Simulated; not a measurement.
## Two runs on Ti

System: Ti (Cmcm, 6 atoms in the cell).
Method of the first run: DFT LDA, scalar-relativistic, plane waves, PAW, no spin polarisation.

The structure derives from an entry of the Crystallography Open Database. Text and figures count atoms from 1; the logs count them from 0 in places.

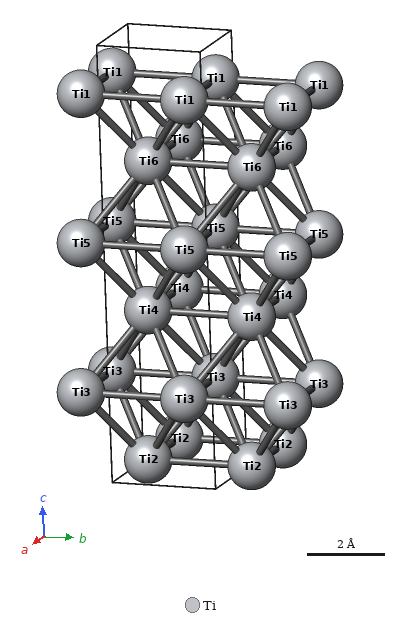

**Figure 1.** The input geometry (ball-and-stick view of the cell of the calculation, repeated 2 × 2 × 1, seen slightly off an axis; atoms are numbered from 1 in the order of the input).

## Input, the first run
```yaml
crystal:
  lattice:
    - [-2.000532714, -2.000532714, 0.0]
    - [2.000532714, -2.000532714, 0.0]
    - [-1.000266357, -1.000266357, 12.0031962838]
  atoms:
    - { symbol: Ti, position: [-0.458325, 0.0, 0.91665] }
    - { symbol: Ti, position: [0.4583416667, 0.5, 0.0833166667] }
    - { symbol: Ti, position: [-0.1249916667, 0.0, 0.2499833333] }
    - { symbol: Ti, position: [0.291675, 0.5, 0.41665] }
    - { symbol: Ti, position: [-0.2916583333, 0.0, 0.5833166667] }
    - { symbol: Ti, position: [0.1250083333, 0.5, 0.7499833333] }
basis:
  ecutwfc: 520.0
kpoints:
  mp_grid: { grid: [15, 15, 4] }
hamiltonian:
  xc: lda
scf:
  occupations: { method: gaussian, width: 0.15 }
output:
  forces: true
  stress: true
  eigenvalues: true
```

Command:
```bash
dft run input.yaml --threads 2 --pin off --max-ram 4096MiB --backend cpu --events-out ev --progress --plain --runs-dir out
```

Hardware: 2 threads of Intel Xeon @ 2.50GHz (Skylake/Cascade Lake), 32 GiB of memory available, shared host.

## Output, shortened to warnings, some set-up lines, iterations and results (the first run)
```
Warning: crystal.symmetry: narrowed to the stabiliser of the k-point mesh — unitary ops 8 → 4; excluded 4 operations that carry a point of the 15×15×4 mesh (shift [0, 0, 0]) off the mesh (the run samples exactly the mesh kpoints.mp_grid names, as under crystal.symmetry.detect: false, and its converged state has the mesh's symmetry, not the crystal's; ε∞, the Born charges and the force constants …
Basis set: ecut = 520 eV, 2583 PW (Γ)
Symmetry: 4 space group operations
k-points: 248 of 900
Initial density: superposition of atomic densities (neutral atoms: chi_scale 0, normalization atom), corrected by the library's trained network
[...]
SCF iter   1: F=—  HF=-14700.905224 eV  |F-HF|=—  |Δ(HF+E_count)|=         —  Δρ=7.47e-3  dr2=1.50e-1  ethr=1.77e-3  ⟨swp⟩=5.8  Hψ=42926  notcnv=0
SCF iter   2: F=—  HF=-14700.899910 eV  |F-HF|=—  |Δ(HF+E_count)|=   5.31e-3  Δρ=3.96e-3  dr2=4.14e-2  ethr=2.09e-4  ⟨swp⟩=1.0  Hψ=13018  notcnv=0  defer=2
SCF iter   3: F=—  HF=-14700.898455 eV  |F-HF|=—  |Δ(HF+E_count)|=   1.45e-3  Δρ=7.01e-4  dr2=5.28e-4  ethr=5.75e-5  ⟨swp⟩=1.0  Hψ=10762  notcnv=0  defer=2
SCF iter   4: F=—  HF=-14700.898369 eV  |F-HF|=—  |Δ(HF+E_count)|=   8.68e-5  Δρ=2.15e-4  dr2=9.39e-5  ethr=7.34e-7  ⟨swp⟩=2.0  Hψ=13320  notcnv=0  defer=2
SCF iter   5: F=—  HF=-14700.898358 eV  |F-HF|=—  |Δ(HF+E_count)|=   1.02e-5  Δρ=4.47e-5  dr2=3.02e-6  ethr=1.30e-7  ⟨swp⟩=1.9  Hψ=11869  notcnv=0  defer=2
SCF iter   6: F=—  HF=-14700.898358 eV  |F-HF|=—  |Δ(HF+E_count)|=   4.85e-7  Δρ=2.24e-5  dr2=6.67e-7  ethr=4.19e-9  ⟨swp⟩=2.7  Hψ=21177  notcnv=0  defer=2
SCF iter   7: F=-14700.898358 eV  HF=-14700.898358 eV  |F-HF|=1.53e-8  |Δ(HF+E_count)|=   1.40e-7  Δρ=4.24e-6  dr2=2.28e-8  ethr=1.39e-10  ⟨swp⟩=5.1  Hψ=45482  notcnv=0
SCF 1 converged in 7 iterations: F = -14700.898358 eV  dr2 = 2.28e-8
SCF converged after 7 iterations
Free energy (F): -14700.898358 eV
Harris-Foulkes:  -14700.898358 eV  (|F-HF|=1.53e-8)
Internal energy: -14700.796523 eV  (E = F + TS)
E sigma→0 (E₀):  -14700.847440 eV
Entropy (-TS):   -0.101835 eV (-16.972 meV/atom)
Fermi energy:    14.253823 eV
--- Per-component energies (eV) ---
  E_band       = -847.941329
  E_kinetic    = 1649.639027
  E_local      = -4687.185492  (includes V_loc(G=0)·N_el)
  E_nonlocal   = 76.306033
  E_hartree    = 1941.865652
  E_xc         = -583.496553
  E_vxc        = -734.487406  (∫ρ·V_xc dr)
  E_paw        = -5997.617504  (= ΣΔE_a)
  E_vpaw       = -1035.940090  (= ΣTr[D̂ρ^β])
  E_aug_tail   = 0.000308  (compensation charges beyond the density's cutoff)
  E_ewald      = -7102.263695
  E_core_change = 1.955702  (= ΣΔE_core)
  E_smearing   = -0.101835  (= −TS)
  E_closure    = -0.000000  (closes the sum)
  Σ components = -14700.898358   (vs F -14700.898358, Δ=0.00e0)
--- Forces (eV/Å), atoms counted from 1 ---
  atom   1  Ti    -0.00016461    -0.00016461    -1.19135906
  atom   2  Ti     0.00016461     0.00016461     1.19135906
  atom   3  Ti    -0.00009455    -0.00009455     0.07294555
  atom   4  Ti     0.00013310     0.00013310     0.07133449
  atom   5  Ti    -0.00013310    -0.00013310    -0.07133449
  atom   6  Ti     0.00009455     0.00009455    -0.07294555
  max |Σ_I F_I| component: 2.22e-16 eV/Å
--- Stress (GPa, compression-positive) ---
       -1.418703      -1.062359       0.000405
       -1.062359      -1.418703       0.000405
        0.000405       0.000405       5.959920
  P = ⅓ Tr σ = 1.0408 GPa (10.408 kbar)
```

The input of the second run differs as follows (lines with − go, lines with + come):
```diff
+  max_iter: 60
+magnetization:
+  spin_polarized: true
+  initial_magnetization: 15
```

Predict how the results change.

The energy is the same within 0.01 meV per atom. With spin allowed, the absolute moment of the cell comes to 0.00 μB. The SCF takes 13 iterations against 7. On the same kind of shared host the second run took about 3.7 times as long. The two runs start from different initial densities, which also moves the count.

## Output, shortened to warnings, some set-up lines, iterations and results (the second run)
```
Warning: crystal.symmetry: narrowed to the stabiliser of the k-point mesh — unitary ops 8 → 4; excluded 4 operations that carry a point of the 15×15×4 mesh (shift [0, 0, 0]) off the mesh (the run samples exactly the mesh kpoints.mp_grid names, as under crystal.symmetry.detect: false, and its converged state has the mesh's symmetry, not the crystal's; ε∞, the Born charges and the force constants …
Warning: where an SCF of this run starts from atoms to list the orders of its open shells, Ti (sites 0, 1, 2, 3, 4, 5, from 0) starts with 2.00 μB on its 3d shell, in the place of the 2.50 μB that the deck gives it: its open shells can hold no more by Hund's first rule. To start from spheres of the given moment, type scf.initial_density.shell_occupations: []
WARN: the starting moments were not kept: the SCF closed with an absolute magnetisation of 2.0e-5 μB, where they sum to 15 μB in size (6 sites). That is at most 0.1 of that sum. Measured as dr2_m measures the in/out step, that magnetisation stands 2.4e-11 eV from none, at or under the dr2_threshold of 1.0e-7 eV: it is no larger than a step whose dr2_m would equal this threshold. The system may …
Basis set: ecut = 520 eV, 2583 PW (Γ)
Symmetry: 4 space group operations
k-points: 248 of 900
Initial density: superposition of atomic densities (chi_scale 0.1, normalization cell)
[...]
SCF iter   1: F=—  HF=-14691.008468 eV  |F-HF|=—  |Δ(HF+E_count)|=         —  Δρ=3.42e-2 (↑3.42e-2 ↓1.74e-2)  dr2=5.45e-1  dr2_m=5.12e-1  M=15.000 μB ∫|m|=15.000 μB  β_m=0.30 …
SCF iter   2: F=—  HF=-14703.236956 eV  |F-HF|=—  |Δ(HF+E_count)|=         —  Δρ=1.14e-1 (↑1.14e-1 ↓7.94e-2)  dr2=2.01e0  dr2_m=8.00e0  M=2.636 μB ∫|m|=2.636 μB  β_m=0.30  …
SCF iter   3: F=—  HF=-14701.597445 eV  |F-HF|=—  |Δ(HF+E_count)|=    1.64e0  Δρ=8.04e-2 (↑8.04e-2 ↓6.06e-2)  dr2=8.01e-1  dr2_m=4.28e0  M=2.245 μB ∫|m|=2.245 μB  β_m=0.65  …
SCF iter   4: F=—  HF=-14700.869509 eV  |F-HF|=—  |Δ(HF+E_count)|=   7.28e-1  Δρ=9.67e-3 (↑7.50e-3 ↓9.67e-3)  dr2=6.21e-2  dr2_m=6.22e-2  M=0.596 μB ∫|m|=0.596 μB  β_m=0.78  …
SCF iter   5: F=—  HF=-14700.893215 eV  |F-HF|=—  |Δ(HF+E_count)|=   2.37e-2  Δρ=1.42e-3 (↑1.42e-3 ↓1.36e-3)  dr2=2.75e-3  dr2_m=1.12e-3  M=0.143 μB ∫|m|=0.143 μB  β_m=0.89  …
SCF iter   6: F=—  HF=-14700.898017 eV  |F-HF|=—  |Δ(HF+E_count)|=   4.80e-3  Δρ=7.84e-4 (↑7.84e-4 ↓6.92e-4)  dr2=8.19e-3  dr2_m=3.37e-4  M=0.063 μB ∫|m|=0.063 μB  β_m=0.89  …
SCF iter   7: F=—  HF=-14700.898202 eV  |F-HF|=—  |Δ(HF+E_count)|=   1.85e-4  Δρ=4.01e-4 (↑4.01e-4 ↓4.01e-4)  dr2=1.63e-4  dr2_m=9.77e-5  M=0.034 μB ∫|m|=0.034 μB  β_m=0.94  …
SCF iter   8: F=—  HF=-14700.898354 eV  |F-HF|=—  |Δ(HF+E_count)|=   1.53e-4  Δρ=1.45e-4 (↑1.45e-4 ↓1.34e-4)  dr2=2.63e-5  dr2_m=1.03e-5  M=0.011 μB ∫|m|=0.011 μB  β_m=0.87  …
SCF iter   9: F=—  HF=-14700.898355 eV  |F-HF|=—  |Δ(HF+E_count)|=   9.42e-7  Δρ=5.10e-5 (↑5.10e-5 ↓4.44e-5)  dr2=3.27e-5  dr2_m=5.76e-7  M=0.003 μB ∫|m|=0.003 μB  β_m=0.94  …
SCF iter  10: F=—  HF=-14700.898358 eV  |F-HF|=—  |Δ(HF+E_count)|=   2.29e-6  Δρ=1.36e-5 (↑1.36e-5 ↓9.69e-6)  dr2=1.92e-7  dr2_m=8.81e-8  M=0.001 μB ∫|m|=0.001 μB  β_m=0.96  …
SCF iter  11: F=—  HF=-14700.898358 eV  |F-HF|=—  |Δ(HF+E_count)|=   4.75e-8  Δρ=3.75e-6 (↑2.16e-6 ↓3.75e-6)  dr2=5.45e-8  dr2_m=5.29e-9  M=0.000 μB ∫|m|=0.000 μB  β_m=0.98  …
SCF iter  12: F=—  HF=-14700.898358 eV  |F-HF|=—  |Δ(HF+E_count)|=  3.86e-10  Δρ=1.66e-6 (↑1.66e-6 ↓1.18e-6)  dr2=1.58e-8  dr2_m=2.33e-10  M=0.000 μB ∫|m|=0.000 μB  β_m=0.89  …
SCF iter  13: F=-14700.898358 eV  HF=-14700.898358 eV  |F-HF|=3.02e-8  |Δ(HF+E_count)|=   4.40e-9  Δρ=1.70e-6 (↑1.70e-6 ↓1.67e-6)  dr2=3.11e-8  dr2_m=2.51e-11  M=0.000 μB …
SCF 1 converged in 13 iterations: F = -14700.898358 eV  dr2 = 3.11e-8
WARN: the starting moments were not kept: the SCF closed with an absolute magnetisation of 2.0e-5 μB, where they sum to 15 μB in size (6 sites). That is at most 0.1 of that sum. Measured as dr2_m measures the in/out step, that magnetisation stands 2.4e-11 eV from none, at or under the dr2_threshold …
SCF converged after 13 iterations
Magnetization: 0.0000 μB (36.0000 up, 36.0000 down)
Absolute magnetization: 0.0000 μB (∫|ρ↑−ρ↓|, with the PAW one-centre terms)
Spin contamination: 0.0000 ħ² per cell (⟨S²⟩ above its minimum at these occupations)
Per-site moments (μB) at R_I (Å): [(-2.8089144089894395e-7, 1.0106836500016028), (-2.8089144074072534e-7, 1.0106836500016028), (1.563283307081421e-6, 1.1670369545772412), (4.226849278084742e-6, 1.1670369545772412), (4.226849278032285e-6, 1.1670369545772412), (1.5632833071502086e-6, …
Free energy (F): -14700.898358 eV
Harris-Foulkes:  -14700.898358 eV  (|F-HF|=3.02e-8)
Internal energy: -14700.796523 eV  (E = F + TS)
E sigma→0 (E₀):  -14700.847440 eV
Entropy (-TS):   -0.101835 eV (-16.972 meV/atom)
Fermi energy:    14.253841 eV
--- Per-component energies (eV) ---
  E_band       = -847.939261
  E_kinetic    = 1649.638380
  E_local      = -4687.180799  (includes V_loc(G=0)·N_el)
  E_nonlocal   = 76.305108
[...]
```

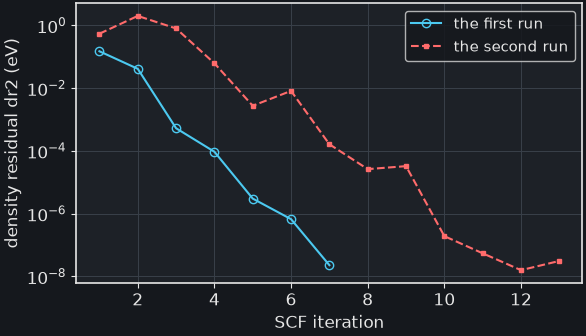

**Figure 2.** Convergence of the two runs: density residual dr2 against the SCF iteration. The first run takes 7 iterations in all, and the second run takes 13.

## The two runs side by side

| quantity | the first run | the second run |
| --- | --- | --- |
| outcome | converged | converged |
| free energy per atom (eV) | −2450.1497 | −2450.1497 |
| energy per atom, smearing taken to zero (eV) | −2450.1412 | −2450.1412 |
| gap on the mesh (eV) | 0.00 | 0.00 |
| pressure (GPa) | 1.04 | 1.04 |
| largest force (eV/Å) | 1.191 | 1.191 |
| SCF iterations | 7 | 13 |
| irreducible k-points | 248 | 248 |
| plane waves at Γ | 2583 | 2583 |
| net moment of the cell (μB) | – | 0.00 |
| absolute moment of the cell (μB) | – | 0.00 |
| wall time (shared host) | 36 s | 2.2 min |

For the first run: Warnings: the k-point mesh lowers the symmetry that the run can use. For the second run: A setting was made wrong on purpose: a spin that needn't suit the system (`magnetization`). It hardly changed the energy here: the run converged to that of the sound run within 1 meV per atom. Warnings: starting moments were lost or changed; the k-point mesh lowers the symmetry that the run can use.
